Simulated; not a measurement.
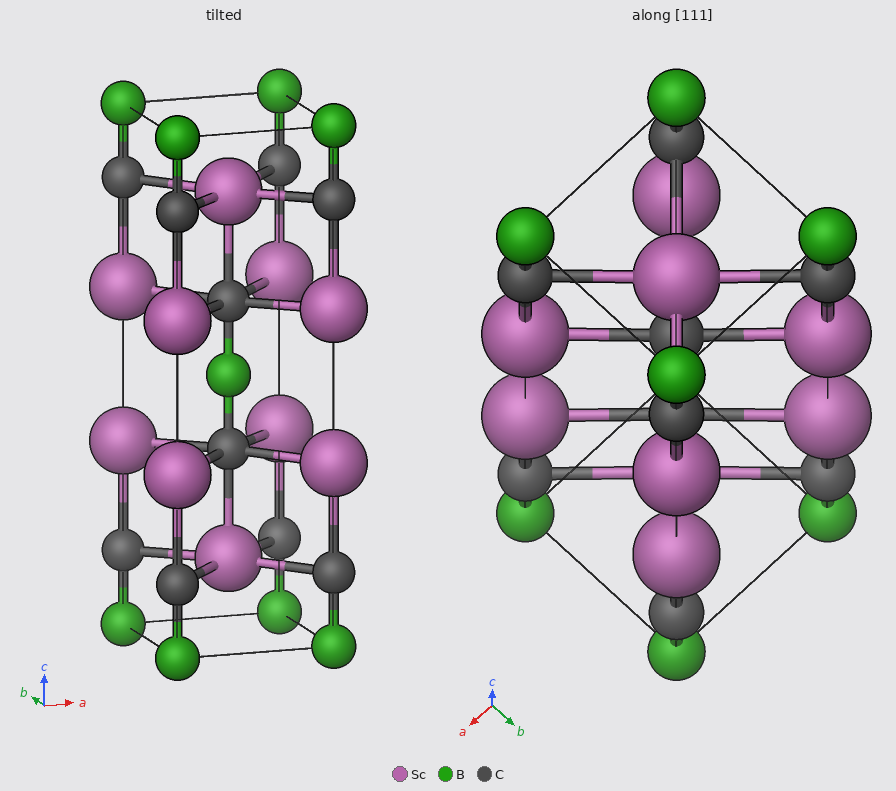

The crystal in a ball-and-stick representation, seen slightly off an axis and along [111]. The conventional unit cell is drawn as a box. Cell: a = 3.201 Å, b = 3.201 Å, c = 10.328 Å, α = 90.00°, β = 90.00°, γ = 90.00°.

Notes on the structure:

- The material is Sc$_{2}$BC$_{2}$.
- Space group: I4/mmm (No. 139). Lattice: body-centred tetragonal.
- Atoms per cell: 10 (4 Sc, 2 B, 4 C).
- Each Sc is bonded to five C in a square pyramidal arrangement at about 2.2 to 2.3 Å. The coordination shell of B holds two C in a linear arrangement at about 1.5 Å. C is linked to five Sc and one B in a distorted octahedral arrangement (about 2.2 to 2.3 Å to Sc, 1.5 Å to B).
- The bonds build a three-dimensional framework.

The model was built from a structure as deposited in the Crystallography Open Database. The cell was then strained or its atoms displaced on purpose. It was set up as input for a calculation with the program.

Time and hardware: a run of the PBEsol phonon calculation behind this was stopped at its time limit after 5.8 min of wall time on one thread of Arm Neoverse V1, with a peak memory of 2.3 GiB. The host was shared, and the program was a development build.
